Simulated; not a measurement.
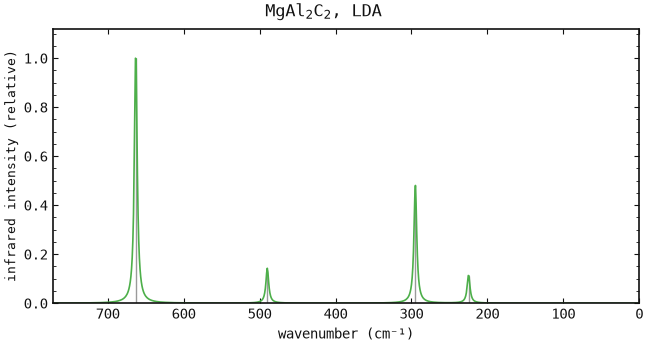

The figure shows the infrared spectrum of the zone-centre phonons for MgAl₂C₂, space group P-3m1 (No. 164). Lines are broadened by Lorentzians of 4.4 cm⁻¹ full width; the spectrum is scaled to its strongest line. These are zero-field (TO) frequencies; inactive modes don't show.

The given structure:
```yaml
crystal:
  lattice:
    - [3.34703, 0.00000, 0.00000]
    - [-1.67351, 2.89861, 0.00000]
    - [0.00000, 0.00000, 5.70512]
  atoms:
    - { symbol: Mg, position: [0.00000, 0.00000, 0.00000] }
    - { symbol: Al, position: [0.33333, 0.66667, 0.34950] }
    - { symbol: Al, position: [0.66667, 0.33333, 0.65050] }
    - { symbol: C, position: [0.33333, 0.66667, 0.73108] }
    - { symbol: C, position: [0.66667, 0.33333, 0.26892] }
```

Method: infrared-active and silent optical phonons at the zone centre of an insulator with atoms at rest in the given cell, intensity summed over the level, zero macroscopic field, imaginary frequencies are negative; PAW. Level: LDA, no spin polarisation.

wave cutoff 420 eV; k mesh 12×12×6; occupations fixed; pressure 0 GPa.

Question: Which are the strongest infrared lines?

Answer: The strongest infrared line is at 663.1 cm⁻¹, followed by 294.9 (46 % of it), 489.9 (14 % of it) and 224.8 (11 % of it).

Time and hardware: a run of the LDA phonon calculation behind this took 4.3 min of wall time on one thread of Arm Neoverse V2, with a peak memory of 1.4 GiB. Command: `dft run input.yaml --threads 1 --pin off --max-ram 3072MiB --backend cpu --events-out ev --progress --plain --runs-dir out`. The host was shared with other jobs. The program was a development build.
